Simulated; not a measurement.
**Al$_{18}$SeN$_{17}$ (cell with a defect): density, localisation and related maps**

Input file:

```
crystal:
  lattice:
    - [-4.6706711528, -2.6966132474, -4.9836450158]
    - [0.0, 5.3932264948, -4.9836450158]
    - [4.6706711528, -2.6966132474, -4.9836450158]
  atoms:
    - { symbol: Al, position: [0.2781038139, 0.9447704806, 0.2781038139], spin: 0.2 }
    - { symbol: Al, position: [0.2781038139, 0.2781038139, 0.9447704806] }
    - { symbol: Al, position: [0.9447704806, 0.9447704806, 0.6114371472] }
    - { symbol: Al, position: [0.2781038139, 0.6114371472, 0.6114371472] }
    - { symbol: Al, position: [0.9447704806, 0.2781038139, 0.2781038139] }
    - { symbol: Al, position: [0.6114371472, 0.9447704806, 0.9447704806] }
    - { symbol: Al, position: [0.9447704806, 0.6114371472, 0.9447704806] }
    - { symbol: Al, position: [0.6114371472, 0.2781038139, 0.6114371472] }
    - { symbol: Al, position: [0.6114371472, 0.6114371472, 0.2781038139] }
    - { symbol: Al, position: [0.2225482584, 0.889214925, 0.889214925], spin: 0.2 }
    - { symbol: Al, position: [0.2225482584, 0.2225482584, 0.5558815917] }
    - { symbol: Al, position: [0.889214925, 0.889214925, 0.2225482584], spin: 0.2 }
    - { symbol: Al, position: [0.2225482584, 0.5558815917, 0.2225482584], spin: 0.2 }
    - { symbol: Al, position: [0.889214925, 0.2225482584, 0.889214925] }
    - { symbol: Al, position: [0.5558815917, 0.889214925, 0.5558815917] }
    - { symbol: Al, position: [0.889214925, 0.5558815917, 0.5558815917] }
    - { symbol: Al, position: [0.5558815917, 0.2225482584, 0.2225482584] }
    - { symbol: Al, position: [0.5558815917, 0.5558815917, 0.889214925] }
    - { symbol: Se, position: [0.150785075, 0.8174517416, 0.150785075], spin: 0.2 }
    - { symbol: "N", position: [0.150785075, 0.150785075, 0.8174517416] }
    - { symbol: "N", position: [0.8174517416, 0.8174517416, 0.4841184083] }
    - { symbol: "N", position: [0.150785075, 0.4841184083, 0.4841184083] }
    - { symbol: "N", position: [0.8174517416, 0.150785075, 0.150785075] }
    - { symbol: "N", position: [0.4841184083, 0.8174517416, 0.8174517416] }
    - { symbol: "N", position: [0.8174517416, 0.4841184083, 0.8174517416] }
    - { symbol: "N", position: [0.4841184083, 0.150785075, 0.4841184083] }
    - { symbol: "N", position: [0.4841184083, 0.4841184083, 0.150785075] }
    - { symbol: "N", position: [0.4285628528, 0.0952295194, 0.0952295194] }
    - { symbol: "N", position: [0.4285628528, 0.4285628528, 0.7618961861] }
    - { symbol: "N", position: [0.0952295194, 0.0952295194, 0.4285628528] }
    - { symbol: "N", position: [0.4285628528, 0.7618961861, 0.4285628528] }
    - { symbol: "N", position: [0.0952295194, 0.4285628528, 0.0952295194] }
    - { symbol: "N", position: [0.7618961861, 0.0952295194, 0.7618961861] }
    - { symbol: "N", position: [0.0952295194, 0.7618961861, 0.7618961861] }
    - { symbol: "N", position: [0.7618961861, 0.4285628528, 0.4285628528] }
    - { symbol: "N", position: [0.7618961861, 0.7618961861, 0.0952295194] }
  host:
    lattice:
      - [3.1137807686, 0.0, 0.0]
      - [-1.5568903843, 2.6966132474, 0.0]
      - [0.0, 0.0, 4.9836450158]
    atoms:
      - { symbol: Al, position: [0.6666666667, 0.3333333333, 0.4990218916] }
      - { symbol: Al, position: [0.3333333333, 0.6666666667, 0.9990218916] }
      - { symbol: "N", position: [0.6666666667, 0.3333333333, 0.8809781084] }
      - { symbol: "N", position: [0.3333333333, 0.6666666667, 0.3809781084] }
basis:
  ecutwfc: 420
  xc_grid: 2
kpoints:
  mp_grid: { grid: [2, 2, 2], shift: [0.5, 0.5, 0.5] }
hamiltonian:
  xc: pbesol
scf:
  occupations: { method: gaussian, width: 0.02 }
  lower_state_search: "off"
output:
  forces: true
  stress: false
  eigenvalues: true
  populations: true
  charged_corrections:
    defect_position: [0.15078507, 0.81745174, 0.15078507]
    epsilon: [[8.2039, 0.0, 0.0], [0.0, 8.2039, 0.0], [0.0, 0.0, 9.7608]]
  write_density: true
  write_potential: true
  elf: true
  volumetric_format: npy
magnetization:
  spin_polarized: true
relax:
  adjacent_minimum: "off"
  f_tol: 0.03
  max_steps: 40
```

Run with:

```sh
dft run input.yaml --threads 8 --pin off --max-ram 16384MiB --backend cpu --events-out ev --progress --plain --runs-dir out
```

The fields are those of the run's last geometry, not of the input's.

Spin-polarised.

Level of theory: DFT PBEsol, scalar-relativistic, plane waves, PAW.

Core electrons are frozen (PAW), and the valence fields are smoothed inside the atomic spheres.

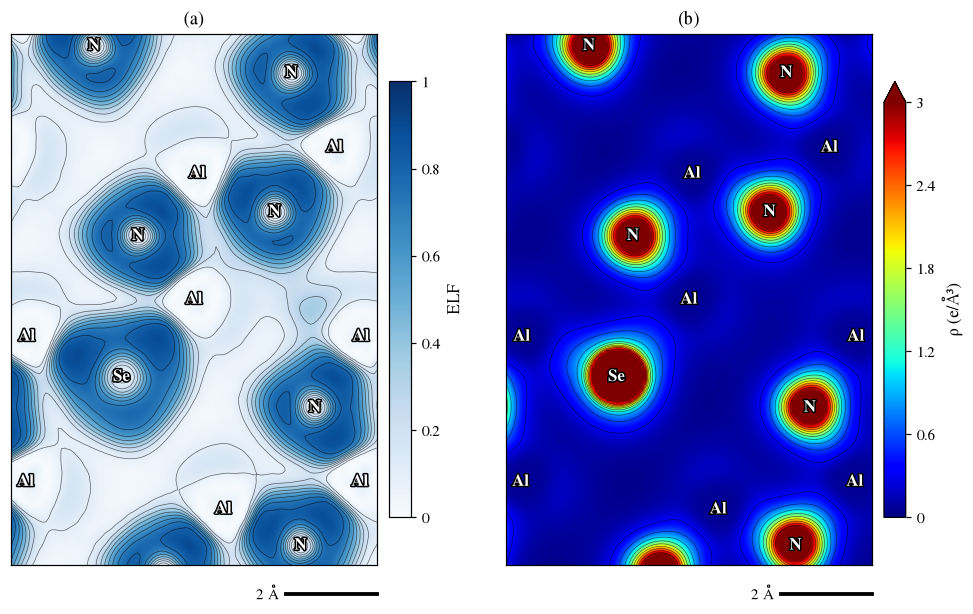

Figure 1. (a) electron localisation function; (b) valence charge density (pseudo) on the (101̄) plane of the calculation cell.

> Read the bonding off the picture.

The section cuts through Al, Se and N sites. Al–N (1.86 Å): ρ at the midpoint is about 0.72 e/Å³; the ELF peaks at about 0.90 in the valence shell of N, 0.8 Å from its nucleus, and is about 0.85 at the midpoint. Al–Se (2.31 Å): ρ at the midpoint is about 0.58 e/Å³; the ELF peaks at about 0.90 between the atoms: a shared but strongly polarised pair. Between the atoms the lowest density in this plane is 0.04 e/Å³.

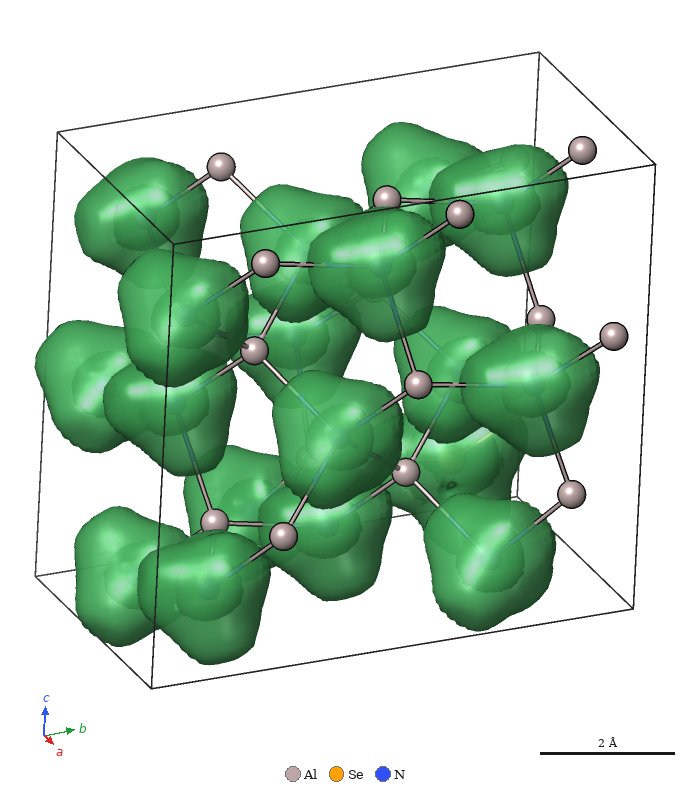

Figure 2. Isosurface of the ELF at 0.75 (green), seen slightly off an axis. Only the valence region is drawn (cores and ρ < 0.01 e/Å³ removed). Sticks mark near contacts.

> What do the ELF domains correspond to?

At this value the surface marks out 17 regions on N in which the atom's valence shell and bonds are merged and one region on Se in which the atom's valence shell and bonds are merged, counted in one cell of 36 atoms. Any copies at cell faces, edges or corners count once.


Al–N (1.85 Å): the ELF peaks at about 0.85 in the valence shell of N, 0.7 Å from its nucleus, and is about 0.85 at the midpoint. Al–Se (2.28 Å): the ELF peaks at about 0.90 between the atoms, as expected for a shared but strongly polarised pair.

Time and hardware: the PBEsol relaxation behind this (36 atoms in its input) took 44 s of wall time on 8 threads of Arm Neoverse V1, with a peak memory of 1.1 GiB. The machine was shared with other jobs. The program was a development build.
